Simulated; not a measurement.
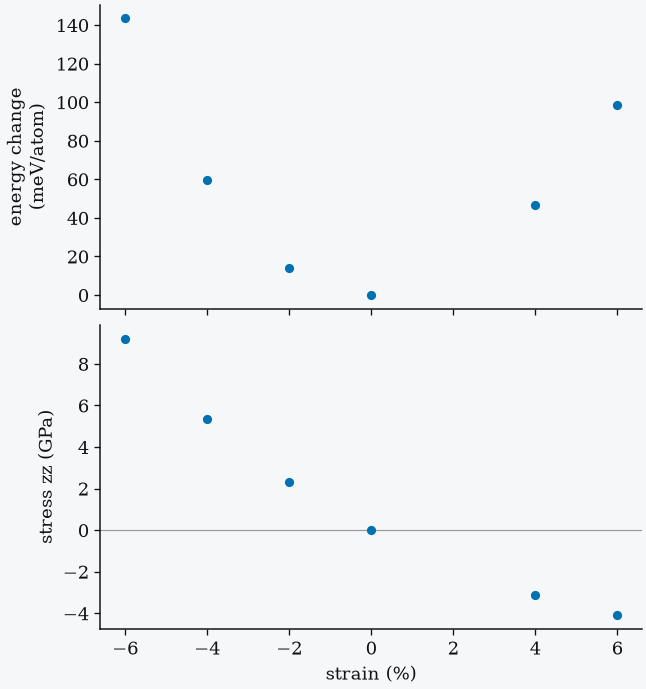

The picture above shows the energy change and stress zz against strain for MgTe, space group P6_3mc (No. 186).

The given structure:
```yaml
crystal:
  lattice:
    - [4.61017, 0.00000, 0.00000]
    - [-2.30508, 3.99252, 0.00000]
    - [0.00000, 0.00000, 7.49625]
  atoms:
    - { symbol: Mg, position: [0.33333, 0.66667, 0.99671] }
    - { symbol: Mg, position: [0.66667, 0.33333, 0.49671] }
    - { symbol: Te, position: [0.33333, 0.66667, 0.37329] }
    - { symbol: Te, position: [0.66667, 0.33333, 0.87329] }
```

Calculation: energy, stress and cell of a relaxed crystal along a series of strains, atoms and what the cell freedom names relaxed within the symmetry; stress is positive in compression; plane waves with PAW datasets, Γ-centred k mesh; energies extrapolated to zero smearing. Level: PBE, no spin polarisation.

```
       setting                          value
   wave cutoff                         420 eV
        k mesh                          6×6×4
   occupations                       Gaussian
smearing width                        0.02 eV
   strain kind                      isotropic
  cell freedom  cell held, all vectors scaled
```

The point at strain 2 % is left out of the plot. What does the calculation give there?

| strain (%) | energy change (meV/atom) | stress zz (GPa) |
| --- | --- | --- |
| 2 | 12 | −1.77 |

Wall-clock times with 4 atoms in the input: PBE single point, 9.5 s on one thread of Arm Neoverse V1; PBE relaxation (6 runs), 9.7 to 13 s each on one thread of Arm Neoverse V2. Launch command: `dft run input.yaml --threads 1 --pin off --max-ram 2560MiB --backend cpu --events-out ev --progress --plain --runs-dir out`. The times give a sense of scale, and aren't a controlled comparison. The hosts were shared, and the program was a development build.
